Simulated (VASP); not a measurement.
# BN: 7 runs along one coordinate

System: BN (Fmm2, 2 atoms in the cell).
Method: Kohn-Sham DFT of a periodic cell, PBE, VASP PAW PBE potentials, recommended, no spin polarisation (VASP 6.6.1).

The 7 runs differ only in the geometry, by an even scaling of the cell at fixed fractional positions. The structure derives from a Materials Project entry.

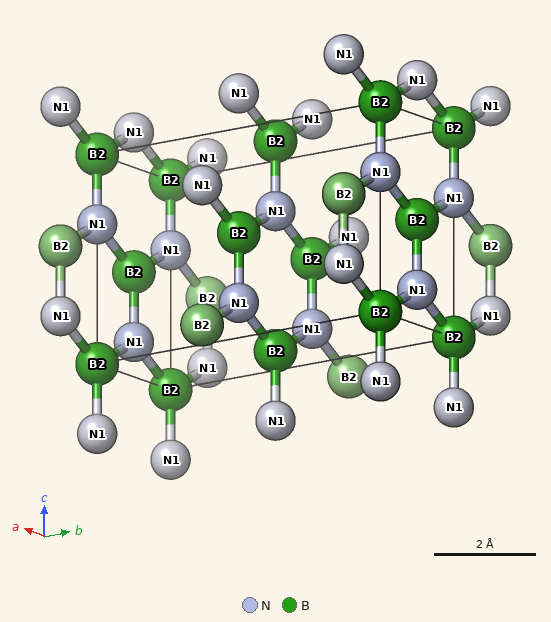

Figure 1. The structure of run 4 (ball-and-stick view of the cell 4 times as large as that of the calculation, set on its symmetry axes, seen at an oblique angle; neighbours outside the cell are drawn fainter; atoms are numbered from 1 in the order of the input).

**INCAR of run 4**
```
SYSTEM = BN
PREC = Accurate ; ENCUT = 520
EDIFF = 1E-7 ; ISMEAR = -1
SIGMA = 0.05 ; LREAL = .False.
LASPH = .True. ; NELM = 100
ALGO = Normal ; ISIF = 2
LWAVE = .False. ; LCHARG = .True.
GGA = PE ; LELF = .True.
LVHAR = .True. ; NBANDS = 11
```

**KPOINTS of run 4**
```
Automatic mesh
0
Gamma
  13 13 13
  0 0 0
```

**POSCAR of run 4**
```
BN
1.0
    0.0000000000      3.4953158300      2.1660912400
    1.2516321000      0.0000000000      2.1660912400
    1.2516321000      3.4953158300      0.0000000000
N B
1 1
Direct
    0.6666513400      0.6666513400      0.3333486600
    0.0000486500      0.0000486500      0.9999513500
```

Command:
```bash
cat potpaw_PBE.64/N/POTCAR potpaw_PBE.64/B/POTCAR > POTCAR
mpirun -np 1 vasp_std > vasp.out
```

Run 6 has the same physical settings and fractional positions; its lattice vectors (Å) are:
```
   0.000000    3.541312    2.194596
   1.268103    0.000000    2.194596
   1.268103    3.541312    0.000000
```

**Results, with one run withheld**

| run | volume per atom (Å³) | free energy per atom, from the lowest run given (meV) | pressure (GPa) | gap on the mesh (eV) |
| --- | --- | --- | --- | --- |
| 1 | 8.908 | 41.16 | 19.58 | 3.94 |
| 2 | 9.097 | 21.38 | 13.65 | 3.92 |
| 3 | 9.287 | 8.31 | 8.24 | 3.91 |
| 4 | 9.476 | 1.36 | 3.29 | 3.90 |
| 5 | 9.666 | 0.00 | −1.22 | 3.88 |
| 6 | 9.855 | ? | ? | ? |
| 7 | 10.045 | 12.18 | −9.12 | 3.85 |

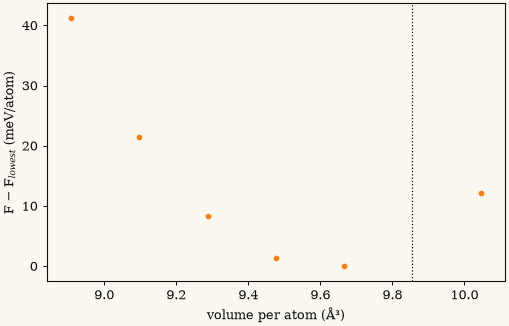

Figure 2. Free energy per atom of the runs given; the dotted line marks run 6.

Estimate the energy of run 6 from the others.

A cubic polynomial in V^(−2/3) (the Birch–Murnaghan form), fitted to the 6 runs given, misses them by at most 0.02 meV per atom. With x = V^(−2/3) − 0.22450 Å⁻², it reads F = 3.415 + 2095.6 x + 3.0677e+05 x² − 2.4665e+05 x³ (meV per atom). At run 6 it gives 3.75 meV per atom, and the run itself gives 3.75. The slope of the fit gives a pressure −dF/dV of −5.20 GPa there, and the run prints −5.35 GPa. The two needn't agree exactly: the fit is approximate, and the printed stress carries an error of its own. The fit has its minimum at 9.619 Å³ per atom, where V d²F/dV² gives 224 GPa. Cell shape and fractional positions are held, so this is the stiffness under even scaling; the relaxed bulk modulus wasn't computed and can be far lower in a crystal of layers, chains or molecules like this one. The gap on the mesh goes, without turning, from 3.94 eV in run 1 to 3.85 eV in run 7; run 6 has 3.87 eV. These are gaps of this functional on this mesh, which can miss the band edges; they aren't the measured gap.

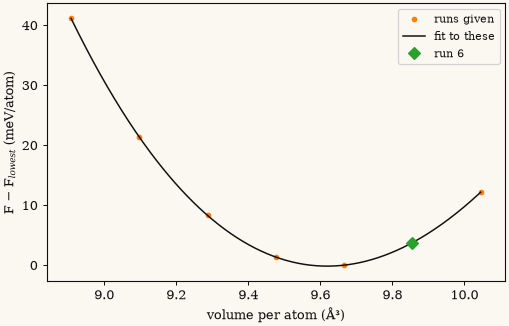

Figure 3. The fit and the withheld run.

**OSZICAR and lines of OUTCAR (run 6)**
```
N       E                     dE             d eps       ncg     rms          rms(c)
DAV:   1     0.137072259970E+02    0.13707E+02   -0.45307E+03  7722   0.678E+02
DAV:   2    -0.184321960622E+02   -0.32139E+02   -0.30838E+02  8978   0.158E+02
DAV:   3    -0.192768588189E+02   -0.84466E+00   -0.84332E+00  9201   0.236E+01
DAV:   4    -0.192797502178E+02   -0.28914E-02   -0.28913E-02  8342   0.154E+00
DAV:   5    -0.192797646131E+02   -0.14395E-04   -0.14395E-04  9283   0.951E-02    0.775E+00
DAV:   6    -0.177557468251E+02    0.15240E+01   -0.52687E+00  8567   0.126E+01    0.351E+00
DAV:   7    -0.176196293748E+02    0.13612E+00   -0.21360E-01  8736   0.352E+00    0.217E+00
DAV:   8    -0.175810993937E+02    0.38530E-01   -0.11818E-01  8931   0.207E+00    0.240E-01
DAV:   9    -0.175814727835E+02   -0.37339E-03   -0.30616E-03  8257   0.430E-01    0.135E-01
DAV:  10    -0.175819667798E+02   -0.49400E-03   -0.61403E-04  8468   0.179E-01    0.251E-02
DAV:  11    -0.175819985075E+02   -0.31728E-04   -0.65248E-05  8884   0.543E-02    0.224E-02
DAV:  12    -0.175819987074E+02   -0.19984E-06   -0.12758E-05  8412   0.234E-02    0.210E-03
DAV:  13    -0.175819991662E+02   -0.45882E-06   -0.51445E-07  8956   0.622E-03    0.724E-04
DAV:  14    -0.175819992393E+02   -0.73141E-07   -0.26721E-08  8242   0.111E-03
   1 F= -.17581999E+02 E0= -.17581999E+02  d E =-.592323E-11
[... from OUTCAR:]
  free energy    TOTEN  =       -17.58199924 eV
  energy without entropy =      -17.58199924  energy(sigma->0) =      -17.58199924
 E-fermi :   2.7971     XC(G=0):  -9.5778     alpha+bet :-10.0389
  free  energy   TOTEN  =       -17.5819992393 eV
  energy  without entropy=      -17.5819992393  energy(sigma->0) =      -17.58199924
```

Wall-clock times with 2 atoms in the input: PBE equation of state (6 runs), 42 to 54 s each; PBE single point, 51 s. They ran on one MPI rank of AMD EPYC 9R45 (Zen 5). The times give a sense of scale, and aren't a controlled comparison. The hosts were shared with other jobs.
